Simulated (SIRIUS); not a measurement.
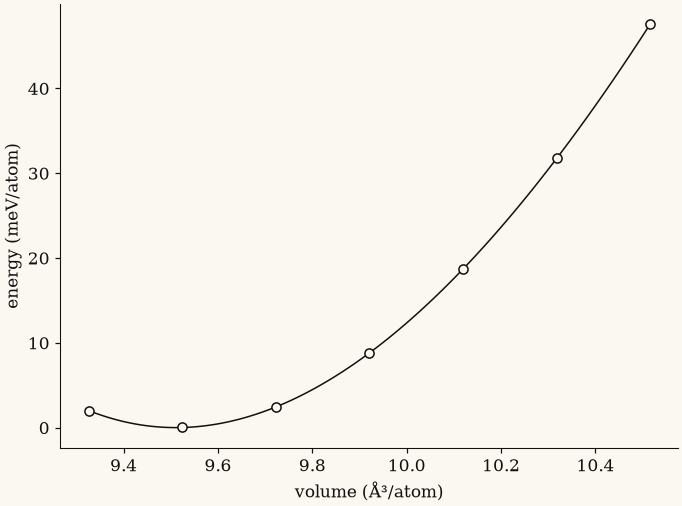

The picture above shows the energy against volume for MgZnO₂, space group R-3m (No. 166).

Cell as given: a = 5.249 Å, b = 5.249 Å, c = 5.249 Å, α = 33.70°, β = 33.70°, γ = 33.70°; 4 atoms.

Calculation (SIRIUS 7.12.0): all-electron LAPW DFT, no spin polarisation; energies at scaled volumes of the given cell, shape and fractions fixed, counted from the fit's minimum, third-order Birch-Murnaghan fit. Level: PBEsol.

```tsv
setting	value
k mesh	10×10×10
occupations	Fermi–Dirac
smearing width	0.05 eV
potentials	all electron FP LAPW
program settings	basis apw+lo standard, gk cutoff 4.56 1/bohr, pw cutoff 24 1/bohr
```

Tabulate the plotted points.

| volume (Å³/atom) | energy (meV/atom) |
| --- | --- |
| 9.33 | 2.01 |
| 9.52 | 0.02 |
| 9.72 | 2.42 |
| 9.92 | 8.81 |
| 10.12 | 18.71 |
| 10.32 | 31.74 |
| 10.52 | 47.59 |

Caveats: the atomic fractions, and in a volume scan the shape, are frozen while scaling, which makes layered, chain and framework solids too stiff.

The PBEsol equation of state behind this (4 atoms in its input) took 38 min on 2 threads of Arm Neoverse V2. The host was shared, so the time is rough.
